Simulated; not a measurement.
## Band-structure calculation, with input and output: AgNO$_{3}$ (part 2 of 2)

Continued. System: AgNO$_{3}$ (R3m, 5 atoms in the cell). Method: DFT, HSE06, plane waves, PAW, no spin polarisation; cutoff 420 eV, 4×4×4 k-mesh, fixed occupations. The structure derives from an entry of the Crystallography Open Database. The geometry comes from this level: r2scan-rvv10 (a point of a series of strains).

Geometry of the input (Å; fractional positions):
```
2.5291  1.4602  2.6541
-2.5291  1.4602  2.6541
0.0000  -2.9204  2.6541
Ag 0.0074  0.0074  0.0074
N  0.4247  0.4247  0.4247
O  0.5654  0.1358  0.5654
O  0.5654  0.5654  0.1358
O  0.1358  0.5654  0.5654
```

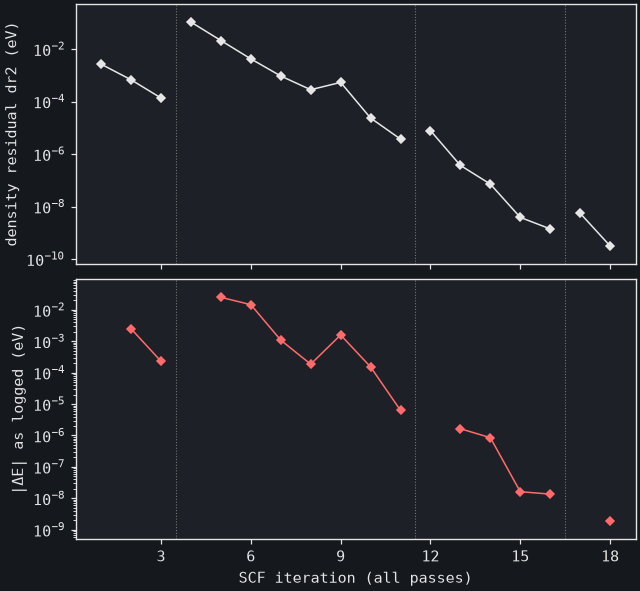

Figure 1. Convergence of the self-consistent field: density residual dr2 and size of the energy change against the SCF iteration. The run starts with a semilocal functional; after that each stretch between dotted lines is one SCF of the hybrid functional between two exact rebuilds of the exchange operator by the outer loop. Early passes are stopped at a loose threshold. The passes take 3, 8, 5 and 2 iterations.

```
hybrid outer 3: dexx = +1.912e-9 eV, tail = 6.92e-10 eV, Δε = 1.82e-4 eV (about 2.54e-5 eV left of the loop's levels), ΔF = 3.45e-4 eV/Å (tail 4.08e-4)
NSCF: frozen V_eff on 10 k-points
hybrid SCF converged: 3 outer / 15 inner (+3 warm-up), last move |dexx| = 1.91e-9 eV, tail = 6.92e-10 eV
Stability not checked: this state was not tested for a lower state beside it, because the functional holds exact exchange (a hybrid, or Hartree-Fock), whose exchange loop this test does not read (fock_operator; see scf.lower_state_search)
Free energy (F): -9672.717631 eV
Frozen-core exchange: fock
Harris-Foulkes:  -9672.717631 eV  (|F-HF|=4.91e-11)
Internal energy: -9672.717631 eV  (E = F + TS)
E sigma→0 (E₀):  -9672.717631 eV
Fermi energy:    5.485141 eV
--- Per-component energies (eV) ---
  E_band       = -547.320675
  E_kinetic    = 1188.398749
  E_local      = -4264.046474  (includes V_loc(G=0)·N_el)
  E_nonlocal   = 273.064513
  E_hartree    = 1743.479908
  E_xc         = -368.602682
  E_vxc        = -464.816849  (∫ρ·V_xc dr)
  E_exx        = -150.997717  (= α·E_x^exact, valence–valence)
  E_paw        = -4451.949605  (= ΣΔE_a)
  E_vpaw       = -464.892887  (= ΣTr[D̂ρ^β])
  E_aug_tail   = 0.007558  (compensation charges beyond the density's cutoff)
  E_ewald      = -3641.390909
  E_core_change = -0.680972  (= ΣΔE_core)
  E_smearing   = -0.000000  (= −TS)
  E_closure    = 0.000000  (closes the sum)
  Σ components = -9672.717631   (vs F -9672.717631, Δ=0.00e0)
--- Forces (eV/Å), atoms counted from 1 ---
  atom   1  Ag     0.00000000    -0.00000000     0.02126787
  atom   2  N     -0.00000000    -0.00000000    -0.01167643
  atom   3  O     -0.94290756     0.54438794    -0.00320687
  atom   4  O      0.00000000    -1.08877587    -0.00320687
  atom   5  O      0.94290756     0.54438794    -0.00320687
  max |Σ_I F_I| component: 2.92e-5 eV/Å
--- Stress (GPa, compression-positive) ---
       -0.962532       0.000000       0.000000
        0.000000      -0.962532       0.000000
        0.000000       0.000000       4.613712
  P = ⅓ Tr σ = 0.8962 GPa (8.962 kbar)
--- Band table (eV; the first three rows and the last of 13) ---
  k-point 0: bands = ["-87.3379", "-49.6512", "-49.5791", "-49.5791", "-22.9623", "-16.8642", "-16.8642", "-6.2177", "-2.9382", "-2.9382", "-2.9247", "2.1756", "2.1756", "2.3889", "2.3889", "3.7896", "3.8828", "3.8828", "4.4205", "4.7177", "4.7177", "9.6478", "10.4969", "15.1594", "18.9684", "18.9684"]
  k-point 1: bands = ["-87.3378", "-49.6516", "-49.5796", "-49.5791", "-22.9291", "-16.9539", "-16.8608", "-5.8686", "-3.2745", "-2.8890", "-2.8387", "1.7874", "1.8438", "2.5183", "2.5298", "3.1616", "3.7637", "3.9911", "4.5933", "4.6824", "5.1874", "10.0651", "11.1855", "15.1863", "17.1722", "19.2503"]
  k-point 2: bands = ["-87.3378", "-49.6519", "-49.5801", "-49.5791", "-22.8951", "-17.0431", "-16.8574", "-5.4299", "-3.5523", "-2.9968", "-2.7326", "1.3146", "1.6871", "2.5053", "2.6828", "2.7724", "3.9825", "4.0725", "4.2488", "4.8626", "5.4851", "10.3541", "12.5304", "13.9974", "17.3654", "19.1764"]
  k-point 12: bands = ["-87.3377", "-49.6531", "-49.5803", "-49.5803", "-22.8265", "-16.9815", "-16.9815", "-5.8970", "-3.9705", "-2.9681", "-2.9681", "1.7967", "1.7967", "3.1489", "3.1489", "3.9331", "4.2391", "4.2391", "4.7165", "4.7807", "4.7807", "8.8723", "12.6364", "15.0761", "17.2695", "17.3563"]
```

**File bands.tsv**
```
# k_distance	band_0	band_1	band_2	band_3	band_4	band_5	band_6	band_7	band_8	band_9	band_10	band_11	band_12	band_13	band_14	band_15	band_16	band_17	band_18	band_19	band_20	band_21	band_22	band_23	band_24	band_25
# fermi_ev = 5.485141
# lock_threshold_ev = 1e-6
# [0, 0, 0] at k_distance = 0.000000
# [0.5, 0.5, 0.5] at k_distance = 1.183670
# [0.6315449718, 0.3684550282, 0.5] at k_distance = 1.510469
# [0.5, -0.3684550282, 0.3684550282] at k_distance = 2.683763
# [0.5, 0, 0] at k_distance = 3.599121
# [0.4342275141, -0.4342275141, 0] at k_distance = 4.301776
# [0.5657724859, 0, 0.4342275141] at k_distance = 5.202431
# [0.5, 0, 0.5] at k_distance = 5.365830
# [0.5263089944, 0.4736910056, 0.5] at k_distance = 6.135945
# [0, 0, 0.5] at k_distance = 7.204257
# levels_relative_to = fermi_ev
# free_energy_ev = -9672.717631
# largest_residual_norms_ev = 2.036e-5 7.798e-5 7.829e-5 7.855e-5 1.225e-4 2.566e-4 3.028e-4 3.829e-4 4.634e-4 4.637e-4 8.629e-4 1.179e-3 1.544e-3 1.058e-3 1.679e-3 1.588e-3 2.012e-3 1.484e-3 1.807e-3 1.531e-3 1.276e-3 9.830e-4 7.131e-4 1.694e-3 1.329e-3 1.666e-3
0.000000	-92.822998	-55.136349	-55.064210	-55.064210	-28.447452	-22.349336	-22.349336	-11.702836	-8.423375	-8.423375	-8.409823	-3.309559	-3.309559	-3.096194	-3.096194	-1.695495	-1.602355	-1.602355	-1.064631	-0.767408	-0.767408	4.162668	5.011786	9.674245	13.483271	13.483271
1.183670	-92.822887	-55.138207	-55.065400	-55.065400	-28.311661	-22.466661	-22.466661	-11.382146	-9.455621	-8.453271	-8.453271	-3.688483	-3.688483	-2.336215	-2.336215	-1.552029	-1.246069	-1.246069	-0.768592	-0.704489	-0.704489	3.387204	7.151273	9.590927	11.784320	11.871208
1.510469	-92.822900	-55.138064	-55.065401	-55.065243	-28.318419	-22.478864	-22.463040	-11.159471	-9.369464	-8.610908	-8.344410	-3.945772	-3.706468	-2.380893	-2.322409	-1.789945	-1.539825	-1.276217	-1.079815	-0.760432	-0.437967	3.919020	7.407968	9.968967	11.455210	11.871600
2.683763	-92.822900	-55.138064	-55.065401	-55.065243	-28.318419	-22.478864	-22.463040	-11.159471	-9.369464	-8.610908	-8.344410	-3.945772	-3.706468	-2.380893	-2.322409	-1.789945	-1.539825	-1.276217	-1.079815	-0.760432	-0.437967	3.919020	7.407968	9.968967	11.455210	11.871600
3.599121	-92.822960	-55.137086	-55.065202	-55.064220	-28.380288	-22.528227	-22.342532	-10.915040	-9.037411	-8.481931	-8.217726	-4.170499	-3.798015	-2.979792	-2.802336	-2.712719	-1.502633	-1.412683	-1.236363	-0.622523	0.000000	4.868973	7.045246	8.512281	11.880262	13.691234
4.301776	-92.822927	-55.137678	-55.065558	-55.064607	-28.341494	-22.494755	-22.436625	-10.809085	-9.239327	-8.815524	-8.143760	-4.181800	-3.646468	-2.944350	-2.525094	-2.143162	-1.578251	-1.425187	-1.061734	-0.919295	-0.289499	4.791997	7.478655	9.711711	11.530801	11.832690
5.202431	-92.822927	-55.137678	-55.065558	-55.064607	-28.341494	-22.494755	-22.436625	-10.809085	-9.239327	-8.815524	-8.143760	-4.181800	-3.646468	-2.944350	-2.525094	-2.143162	-1.578251	-1.425187	-1.061734	-0.919295	-0.289499	4.791997	7.478655	9.711711	11.530801	11.832690
5.365830	-92.822924	-55.137733	-55.065611	-55.064612	-28.338805	-22.481338	-22.451812	-10.845092	-9.231956	-8.818404	-8.168100	-4.187776	-3.566556	-3.001878	-2.407685	-1.981277	-1.643996	-1.459359	-1.105508	-0.987765	-0.250419	4.752457	7.465760	9.671060	11.708128	11.760067
6.135945	-92.822888	-55.138201	-55.065402	-55.065402	-28.311935	-22.467309	-22.466564	-11.372294	-9.451630	-8.460645	-8.448562	-3.700770	-3.689181	-2.337289	-2.335621	-1.553021	-1.283615	-1.244559	-0.750663	-0.726075	-0.696709	3.412357	7.165878	9.609105	11.749593	11.880832
7.204257	-92.822960	-55.137086	-55.065202	-55.064220	-28.380288	-22.528227	-22.342532	-10.915040	-9.037411	-8.481931	-8.217726	-4.170499	-3.798015	-2.979792	-2.802336	-2.712719	-1.502633	-1.412683	-1.236363	-0.622523	0.000000	4.868973	7.045246	8.512281	11.880262	13.691234
```

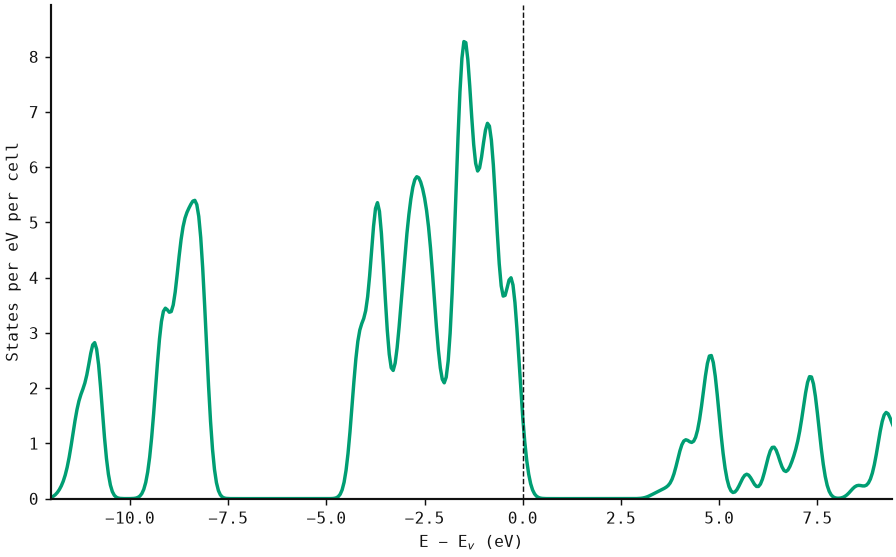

Figure 2. Density of states (the curve is built from the levels of the k mesh with Gaussians 0.4 eV wide, which also blur the band edges), with energies from the valence-band top. There is a gap of 3.39 eV on the k-point mesh. Small ripples come from the finite k-point mesh.

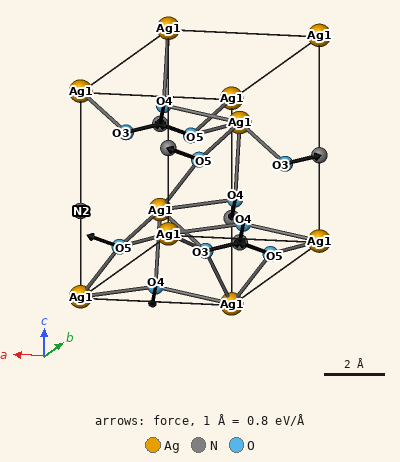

Figure 3. Forces on the atoms as black arrows (ball-and-stick view of the cell 3 times as large as that of the calculation, set on its symmetry axes, seen at an oblique angle; atoms are numbered from 1 in the order of the input); the smallest are left out. The largest act on all 3 O atoms (1.09 eV/Å). The geometry is not a stationary point of this energy.

The HSE06 single point behind this (5 atoms in its input) took 36 s of wall time on 4 threads of Arm Neoverse V1, with a peak memory of 1 GiB. The command was `dft run input.yaml --threads 4 --pin off --max-ram 4608MiB --backend cpu --events-out ev --progress --plain --runs-dir out`. The host was shared, so the time is rough. The program was a development build.
